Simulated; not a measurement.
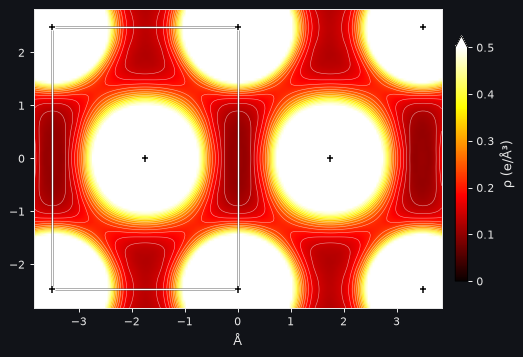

The valence pseudo-density on a plane through atoms (crosses mark nuclei in the plane).

All numbers below come from an electronic-structure code, Kohn-Sham DFT of a periodic cell, PBE, built-in PAW.

Candidates:
A. MoSe, a = 3.50 Å, b = 3.50 Å, c = 3.50 Å, α = 90.00°, β = 90.00°, γ = 90.00°. Space group Pm-3m; a cell that goes back to a database of computed crystals (as listed there, or changed since), not necessarily the ambient phase; a generated structure, not necessarily the stable one; computed pressure about −26 GPa in this cell.
B. WS, a = 4.31 Å, b = 4.31 Å, c = 4.95 Å, α = 90.00°, β = 90.00°, γ = 90.00°. Space group I4/mmm; a generated structure, not necessarily the stable one; computed pressure about −24 GPa in this cell.
C. Ru, a = 2.74 Å, b = 2.74 Å, c = 4.34 Å, α = 90.00°, β = 90.00°, γ = 120.00°. Space group P6₃/mmc; computed pressure about −7 GPa in this cell.

Which candidate gave the map?

Candidate A: MoSe on the (110) plane of the conventional cell, which holds Mo and Se. Mo–Se (3.03 Å): ρ at the midpoint is about 0.21 e/Å³.

Timing: 3 timed runs behind this (PBE single point; inputs of 2 atoms) took 0.83 to 2.2 s of wall time each, on 1 to 2 threads of Intel Xeon Platinum 8488C (Sapphire Rapids) or Intel Xeon at 2.3 GHz. The hosts were shared, so the times are rough. The program was a development build.
